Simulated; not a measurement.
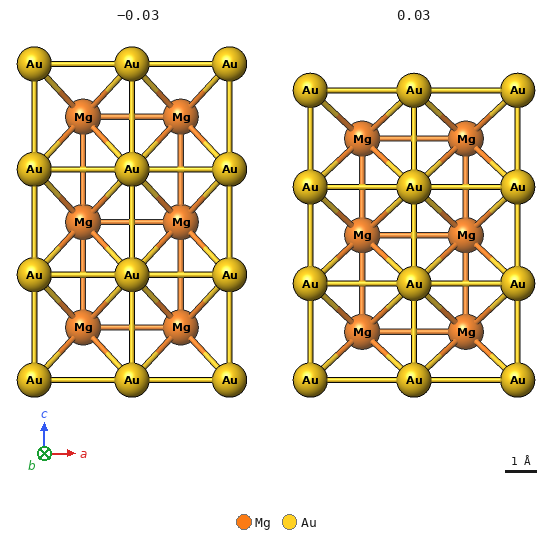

A crystal of MgAu (set up in Pm-3m), under biaxial strain in the a–b plane (c relaxed, atoms fixed by symmetry), with energies (extrapolated to zero smearing) counted from the relaxed crystal, which is the row at zero. The picture shows the first and the last member. A ball-and-stick model of the cell of the calculation, repeated 2 × 1 × 3 with one cell outlined, seen along the b axis.

Computed with an electronic-structure code: DFT r2SCAN, scalar-relativistic, plane waves, PAW. (plane-wave cutoff 500 eV; k-point mesh 16 × 16 × 16; occupations gaussian; smearing width 0.1 eV; no spin polarisation; force threshold 0.008 eV/Å)

```json
{"strain": "−0.03", "energy (meV/atom)": "6.08", "a (Å)": "3.173", "c (Å)": "3.426"}
{"strain": "−0.02", "energy (meV/atom)": "2.50", "a (Å)": "3.206", "c (Å)": "3.381"}
{"strain": "−0.01", "energy (meV/atom)": "?", "a (Å)": "?", "c (Å)": "?"}
{"strain": "0.0", "energy (meV/atom)": "0.00", "a (Å)": "3.272", "c (Å)": "3.272"}
{"strain": "0.01", "energy (meV/atom)": "0.88", "a (Å)": "3.304", "c (Å)": "3.221"}
{"strain": "0.02", "energy (meV/atom)": "3.08", "a (Å)": "3.337", "c (Å)": "3.178"}
{"strain": "0.03", "energy (meV/atom)": "6.83", "a (Å)": "3.370", "c (Å)": "3.140"}
```

Fill in the missing row.

Answer. A parabola through three neighbouring rows (−0.03, −0.02, 0.0) gives, with Lagrange weights, (−0.3333)(6.08) + (1.0000)(2.50) + (0.3333)(0.00) = 0.47 meV/atom. The calculation gives 0.92 meV/atom (a = 3.239 Å, c = 3.324 Å). The estimate is 0.45 meV/atom too low. The miss is large: three rows don't fix the curve here, or the series isn't smooth. From the first member to the last: Mg–Mg 3.426 → 3.140 Å, Au–Au 3.426 → 3.140 Å, Mg–Mg 3.173 → 3.370 Å.

The whole series:

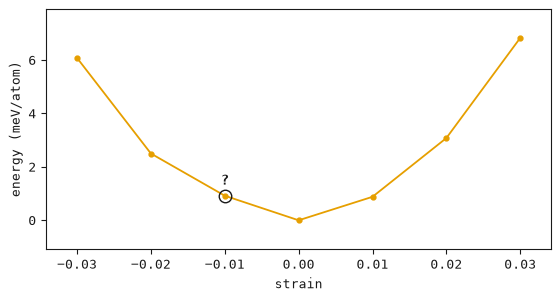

Whether another phase lies lower wasn't checked.

Wall time of the runs with 2 atoms in the input, where recorded: r2SCAN single point, 9.6 s; r2SCAN cell relaxation (6 runs), 1.7 to 2.6 min each. They ran on one thread of Arm Neoverse V2. Launch command: `dft run input.yaml --threads 1 --pin off --max-ram 2560MiB --backend cpu --events-out ev --progress --plain --runs-dir out`. The times give a sense of scale, and aren't a controlled comparison. The hosts were shared, so the times are rough. The program was a development build.
